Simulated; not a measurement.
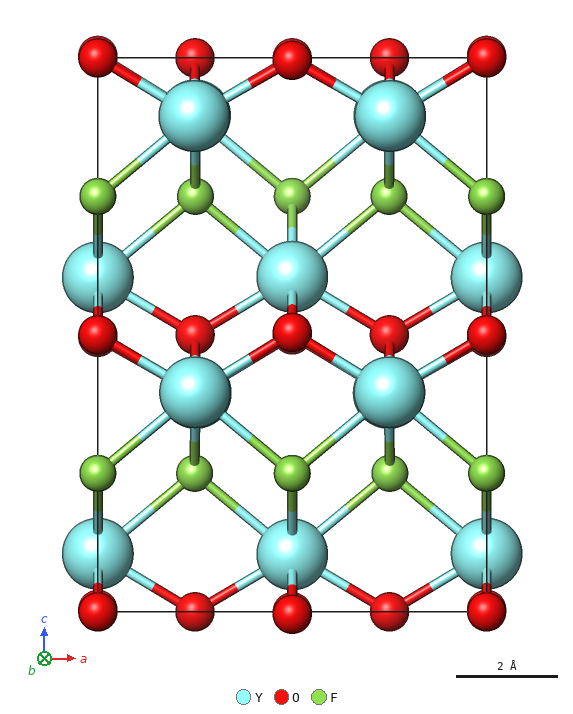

An orthographic ball-and-stick view of the structure, along the b axis. The frame is the conventional unit cell; atoms at its boundary are shown with their periodic copies.

The box has a = 7.720 Å, b = 7.720 Å, c = 10.999 Å, α = 90.00°, β = 90.00°, γ = 90.00°.

Contacts drawn as bonds: F–Y up to 3.15 Å, O–Y up to 2.83 Å (cut-off distances).

The composition is Y8O8F7.

Q: Lattice type?

A: Body-centred tetragonal.

Q: What does the coordination shell of O look like?

A: Each O has four Y in a distorted tetrahedral arrangement at about 2.2 Å.

Q: What lies around F?

A: Four Y in a distorted tetrahedral arrangement at about 2.5 Å.

Q: Describe the bonded network.

A: The bonds build a three-dimensional framework.

Starting structure: a structure listed in the Materials Project. Later steps of the study changed the cell or its atoms. The atoms were relaxed in a fixed cell with DFT PBE, scalar-relativistic, plane waves, PAW.

The PBE relaxation behind this (23 atoms in its input) took 74 s on 4 threads of Arm Neoverse V2, with a peak memory of 1.2 GiB. Command: `dft run input.yaml --threads 4 --pin off --max-ram 9216MiB --backend cpu --events-out ev --progress --plain --runs-dir out`. The host was shared, and the program was a development build.
